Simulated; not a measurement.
## Si: one change and its effect

System: Si (defect cell, 31 atoms in the cell, total charge −2).
Method of run A: DFT PBE, scalar-relativistic, plane waves, PAW, spin-polarised.

The structure derives from a Materials Project entry. Text and figures count atoms from 1; the logs count them from 0 in places.

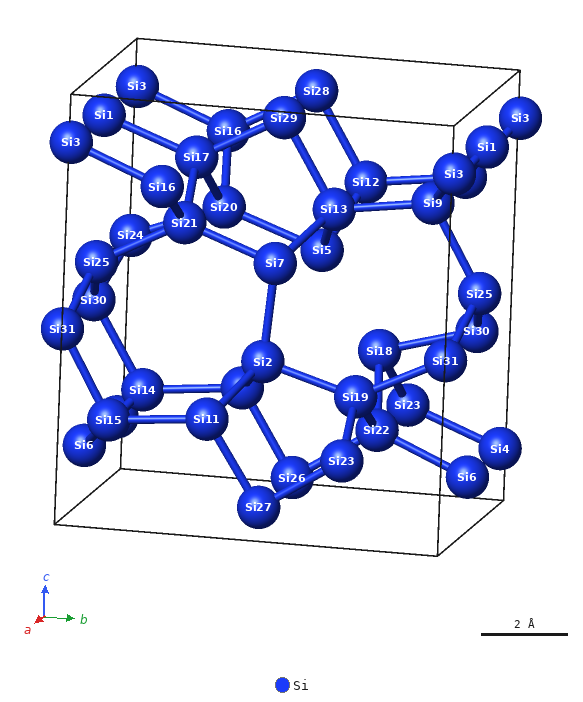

Figure 1. The structure as given in the input (ball-and-stick view of the cell of the calculation, seen slightly off an axis; atoms are numbered from 1 in the order of the input). An atom can appear more than once, as a periodic image.

## The input, run A
```yaml
crystal:
  lattice:
    - [-1.0e-06, -7.691861, 0.0]
    - [6.1674, 1.922965, 6.288814]
    - [-7.661131, 1.922965, 6.288814]
  atoms:
    - { symbol: Si, position: [0.4646377276, 0.9996243727, 0.8816382263] }
    - { symbol: Si, position: [0.7159303401, 0.4790374309, 0.3771168255] }
    - { symbol: Si, position: [0.9752308701, 1.0018079724, 0.8852253494] }
    - { symbol: Si, position: [0.0345441486, -0.0084433989, 0.1243900935] }
    - { symbol: Si, position: [0.2855657688, 0.5505806672, 0.5851930138], spin: 0.2 }
    - { symbol: Si, position: [0.52350696, -0.0091595822, 0.12144369] }
    - { symbol: Si, position: [0.783555902, 0.5127154072, 0.6164518429] }
    - { symbol: Si, position: [0.1619446419, 0.8954686329, 0.7644192267] }
    - { symbol: Si, position: [0.6688510665, 0.8979067255, 0.7702802878] }
    - { symbol: Si, position: [0.3997104572, 0.375583034, 0.2674777518], spin: 0.07 }
    - { symbol: Si, position: [0.9268200094, 0.3743268205, 0.2630558358], spin: 0.2 }
    - { symbol: Si, position: [0.0915006787, 0.6261788244, 0.7238597764] }
    - { symbol: Si, position: [0.5850187339, 0.6279998591, 0.7251106747] }
    - { symbol: Si, position: [0.3364097633, 0.1063685124, 0.2349142257] }
    - { symbol: Si, position: [0.8319753947, 0.1029988328, 0.2292423716] }
    - { symbol: Si, position: [0.0250944381, 0.2512049763, 0.8073061844] }
    - { symbol: Si, position: [0.506117856, 0.251628692, 0.8082577659] }
    - { symbol: Si, position: [0.264460437, 0.7067332358, 0.3610557254], spin: 0.2 }
    - { symbol: Si, position: [0.7616685505, 0.7316274897, 0.3200744645] }
    - { symbol: Si, position: [0.23743322, 0.2834262204, 0.6598491802] }
    - { symbol: Si, position: [0.7395237519, 0.2659762374, 0.687465504] }
    - { symbol: Si, position: [0.4720609441, 0.7424550927, 0.2053414531] }
    - { symbol: Si, position: [0.9978223485, 0.7414906826, 0.2022682647] }
    - { symbol: Si, position: [0.1482571094, 0.0290844944, 0.5634777301] }
    - { symbol: Si, position: [0.6486337678, 0.0250889389, 0.5670151611] }
    - { symbol: Si, position: [0.3918261722, 0.5134850204, 0.068208819] }
    - { symbol: Si, position: [0.8938988956, 0.5122456729, 0.0639474967] }
    - { symbol: Si, position: [0.1068565456, 0.4904644246, 0.9284771882] }
    - { symbol: Si, position: [0.6008884683, 0.4917322336, 0.9301185495] }
    - { symbol: Si, position: [0.353762575, 0.9727773825, 0.4367691186] }
    - { symbol: Si, position: [0.8526823601, 0.9770740302, 0.433955199] }
magnetization:
  spin_polarized: true
total_charge: -2
basis:
  ecutwfc: 420
  fft_grid_basis: typed
kpoints:
  mp_grid: { grid: [2, 2, 1] }
hamiltonian:
  xc: pbe
  pseudopotentials: { kind: paw }
scf:
  occupations: { method: gaussian, width: 0.05 }
output:
  forces: true
  stress: false
  eigenvalues: true
  bader: true
  write_density: true
  volumetric_format: npy
  populations: true
```

Command:
```bash
dft run input.yaml --threads 4 --pin off --max-ram 10240MiB --backend cpu --events-out ev --progress --plain --runs-dir out
```

Hardware: 4 threads of Arm Neoverse V1, 24 GiB of memory available, shared host.

## Output, shortened to warnings, some set-up lines, iterations and results (run A)
```
WARN: the starting moments were not kept: the SCF closed with an absolute magnetisation of 3.3e-5 μB, where they sum to 0.67 μB in size (4 sites). That is at most 0.1 of that sum. Measured as dr2_m measures the in/out step, that magnetisation stands 1.6e-11 eV from none, at or under the dr2_threshold of 1.0e-7 eV: it is no larger than a step whose dr2_m would equal this threshold. The system may …
Basis set: ecut = 420 eV, 13067 PW (Γ), exchange–correlation on 108×128×144 points (8 copies of the dense FFT grid, shifted against one another)
Symmetry: 1 space group operations
k-points: 4
Initial density: superposition of atomic densities (chi_scale 0.1, normalization cell)
[...]
SCF iter   1: F=—  HF=-19695.612147 eV  |F-HF|=—  |Δ(HF+E_count)|=         —  Δρ=2.06e-2 (↑2.05e-2 ↓2.06e-2)  dr2=1.12e1  dr2_m=9.05e-3  M=0.010 μB ∫|m|=0.197 μB  β_m=0.30  …
SCF iter   2: F=—  HF=-19694.496976 eV  |F-HF|=—  |Δ(HF+E_count)|=    1.12e0  Δρ=1.54e-2 (↑1.53e-2 ↓1.54e-2)  dr2=6.13e0  dr2_m=4.97e-3  M=0.003 μB ∫|m|=0.159 μB  β_m=0.30  …
SCF iter   3: F=—  HF=-19693.195714 eV  |F-HF|=—  |Δ(HF+E_count)|=    1.30e0  Δρ=2.22e-3 (↑1.90e-3 ↓2.22e-3)  dr2=2.56e-1  dr2_m=2.41e-3  M=0.035 μB ∫|m|=0.122 μB  β_m=0.30  …
SCF iter   4: F=—  HF=-19693.186105 eV  |F-HF|=—  |Δ(HF+E_count)|=   9.61e-3  Δρ=1.27e-3 (↑1.16e-3 ↓1.27e-3)  dr2=5.62e-2  dr2_m=1.48e-3  M=0.009 μB ∫|m|=0.098 μB  β_m=0.30  …
SCF iter   5: F=—  HF=-19693.201665 eV  |F-HF|=—  |Δ(HF+E_count)|=   1.56e-2  Δρ=7.93e-4 (↑7.93e-4 ↓7.46e-4)  dr2=1.48e-2  dr2_m=8.70e-4  M=0.005 μB ∫|m|=0.078 μB  β_m=0.30  …
[... 5 lines ...]
SCF iter  11: F=—  HF=-19693.219129 eV  |F-HF|=—  |Δ(HF+E_count)|=   2.72e-6  Δρ=2.65e-6 (↑2.53e-6 ↓2.65e-6)  dr2=4.35e-7  dr2_m=2.37e-8  M=0.000 μB ∫|m|=0.001 μB  β_m=0.96  …
SCF iter  12: F=—  HF=-19693.219129 eV  |F-HF|=—  |Δ(HF+E_count)|=   2.11e-7  Δρ=9.13e-7 (↑8.74e-7 ↓9.13e-7)  dr2=4.64e-8  dr2_m=2.22e-9  M=0.000 μB ∫|m|=0.000 μB  β_m=0.98  …
SCF iter  13: F=—  HF=-19693.219129 eV  |F-HF|=—  |Δ(HF+E_count)|=   2.52e-8  Δρ=3.23e-7 (↑2.99e-7 ↓3.23e-7)  dr2=1.16e-8  dr2_m=2.00e-10  M=-0.000 μB ∫|m|=0.000 μB  β_m=0.93 …
SCF iter  14: F=-19693.219129 eV  HF=-19693.219129 eV  |F-HF|=2.29e-10  |Δ(HF+E_count)|=  8.77e-10  Δρ=1.25e-7 (↑1.16e-7 ↓1.25e-7)  dr2=9.10e-10  dr2_m=5.15e-11  M=-0.000 μB …
SCF 1 converged in 14 iterations: F = -19693.219129 eV  dr2 = 9.10e-10
WARN: the starting moments were not kept: the SCF closed with an absolute magnetisation of 3.3e-5 μB, where they sum to 0.67 μB in size (4 sites). That is at most 0.1 of that sum. Measured as dr2_m measures the in/out step, that magnetisation stands 1.6e-11 eV from none, at or under the …
SCF converged after 14 iterations
Magnetization: -0.0000 μB (63.0000 up, 63.0000 down)
Absolute magnetization: 0.0000 μB (∫|ρ↑−ρ↓|, with the PAW one-centre terms)
Spin contamination: 0.0000 ħ² per cell (⟨S²⟩ above its minimum at these occupations)
[...]
```

Run B used a changed input.

## The two runs side by side

```csv
quantity,run A,run B
outcome,converged,converged
free energy per atom (eV),−635.2651,−635.6325
gap on the mesh (eV),0.16,0.00
net moment of the cell (μB),0.00,0.46
absolute moment of the cell (μB),0.00,0.50
largest force (eV/Å),0.351,0.035
SCF iterations,14,19
irreducible k-points,4,4
plane waves at Γ,13067,13067
wall time (shared host),2.2 min,2.2 min
```

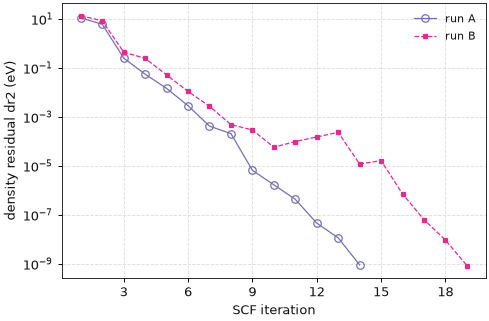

Figure 2. Convergence of the two runs: density residual dr2 against the SCF iteration. Run A takes 14 iterations in all, and run B takes 19.

Which change of the input explains these differences?

The change (lines with − go, lines with + come):
```diff
-total_charge: -2
```

The total energies belong to different systems, so their difference says nothing on which is more stable or more accurate. The gap of 0.16 eV on the mesh closes. The net moment of the cell goes from 0.00 to 0.46 μB. The largest force goes from 0.351 to 0.035 eV/Å. A charged cell is computed with a uniform neutralising background, so its energy and pressure depend on the cell and aren't those of a real crystal. The SCF takes 19 iterations against 14.

## Output, shortened to warnings, some set-up lines, iterations and results (run B)
```
Basis set: ecut = 420 eV, 13067 PW (Γ), exchange–correlation on 108×128×144 points (8 copies of the dense FFT grid, shifted against one another)
Symmetry: 1 space group operations
k-points: 4
Initial density: superposition of atomic densities (chi_scale 0.1, normalization cell)
[...]
SCF iter   1: F=—  HF=-19707.613256 eV  |F-HF|=—  |Δ(HF+E_count)|=         —  Δρ=2.13e-2 (↑2.13e-2 ↓2.13e-2)  dr2=1.38e1  dr2_m=7.52e-3  M=0.231 μB ∫|m|=0.302 μB  β_m=0.30  …
SCF iter   2: F=—  HF=-19706.430270 eV  |F-HF|=—  |Δ(HF+E_count)|=    1.18e0  Δρ=1.63e-2 (↑1.63e-2 ↓1.63e-2)  dr2=8.45e0  dr2_m=4.37e-3  M=0.255 μB ∫|m|=0.312 μB  β_m=0.30  …
SCF iter   3: F=—  HF=-19704.540964 eV  |F-HF|=—  |Δ(HF+E_count)|=    1.89e0  Δρ=3.23e-3 (↑2.99e-3 ↓3.23e-3)  dr2=4.48e-1  dr2_m=2.26e-3  M=0.216 μB ∫|m|=0.246 μB  β_m=0.30  …
SCF iter   4: F=—  HF=-19704.537915 eV  |F-HF|=—  |Δ(HF+E_count)|=   3.05e-3  Δρ=2.15e-3 (↑2.08e-3 ↓2.15e-3)  dr2=2.49e-1  dr2_m=1.29e-3  M=0.270 μB ∫|m|=0.289 μB  β_m=0.30  …
SCF iter   5: F=—  HF=-19704.576166 eV  |F-HF|=—  |Δ(HF+E_count)|=   3.83e-2  Δρ=1.18e-3 (↑1.00e-3 ↓1.18e-3)  dr2=5.24e-2  dr2_m=1.04e-3  M=0.296 μB ∫|m|=0.313 μB  β_m=0.30  …
[... 10 lines ...]
SCF iter  16: F=—  HF=-19704.607917 eV  |F-HF|=—  |Δ(HF+E_count)|=   7.47e-7  Δρ=7.67e-6 (↑7.67e-6 ↓5.44e-6)  dr2=7.25e-7  dr2_m=2.03e-7  M=0.454 μB ∫|m|=0.497 μB  β_m=0.97  …
SCF iter  17: F=—  HF=-19704.607918 eV  |F-HF|=—  |Δ(HF+E_count)|=   1.13e-6  Δρ=1.24e-6 (↑1.24e-6 ↓1.08e-6)  dr2=6.40e-8  dr2_m=3.42e-9  M=0.455 μB ∫|m|=0.498 μB  β_m=0.98  …
SCF iter  18: F=—  HF=-19704.607918 eV  |F-HF|=—  |Δ(HF+E_count)|=   4.04e-8  Δρ=3.92e-7 (↑3.92e-7 ↓3.30e-7)  dr2=9.38e-9  dr2_m=1.80e-10  M=0.455 μB ∫|m|=0.498 μB  β_m=0.99  …
SCF iter  19: F=-19704.607918 eV  HF=-19704.607918 eV  |F-HF|=2.66e-10  |Δ(HF+E_count)|=   6.15e-9  Δρ=1.36e-7 (↑1.08e-7 ↓1.36e-7)  dr2=8.59e-10  dr2_m=2.97e-11  M=0.455 μB …
SCF 1 converged in 19 iterations: F = -19704.607918 eV  dr2 = 8.59e-10
SCF converged after 19 iterations
Magnetization: 0.4550 μB (62.2275 up, 61.7725 down)
Absolute magnetization: 0.4997 μB (∫|ρ↑−ρ↓|, with the PAW one-centre terms)
Spin contamination: 0.0200 ħ² per cell (⟨S²⟩ above its minimum at these occupations)
Per-site moments (μB) at R_I (Å): [(0.0015106397084313134, 0.9781853078228777), (0.00334943256519999, 0.9667174984180165), (0.0017553375772572748, 0.9780060969225234), (0.002416461164375366, 0.9756455328128188), (0.004423874986073843, 0.9913996346697986), (0.010679750893414523, 0.9788525032021822), …
Free energy (F): -19704.607918 eV
Harris-Foulkes:  -19704.607918 eV  (|F-HF|=2.66e-10)
Internal energy: -19704.598587 eV  (E = F + TS)
E sigma→0 (E₀):  -19704.603253 eV
Entropy (-TS):   -0.009331 eV (-0.301 meV/atom)
Fermi energy:    5.304162 eV
--- Per-component energies (eV) ---
  E_band       = 67.368185
  E_kinetic    = 1229.594836
  E_local      = -1117.174124  (includes V_loc(G=0)·N_el)
  E_nonlocal   = 798.016069
  E_hartree    = 332.998551
  E_xc         = -1700.248936
  E_vxc        = -1434.960433  (∫ρ·V_xc dr)
  E_paw        = -15893.205127  (= ΣΔE_a)
  E_vpaw       = -74.105460  (= ΣTr[D̂ρ^β])
  E_aug_tail   = 0.000193  (compensation charges beyond the density's cutoff)
  E_ewald      = -3354.580049
  E_smearing   = -0.009331  (= −TS)
  E_closure    = 0.000000  (closes the sum)
  Σ components = -19704.607918   (vs F -19704.607918, Δ=0.00e0)
--- Forces (eV/Å), atoms counted from 1 ---
  atom   1  Si    -0.00184320     0.00218364     0.00275030
  atom   2  Si    -0.00988760     0.00459436     0.03285422
[...]
```

For both runs: The k-point mesh may be coarse for a cell of this size, so the results may not be converged. For run A: Warnings: starting moments were lost or changed. The cell is charged and computed with a neutralising background, so its energy and pressure depend on the cell and aren't those of a real crystal. The mesh needn't hold the band edges, so the true gap of this method can differ.
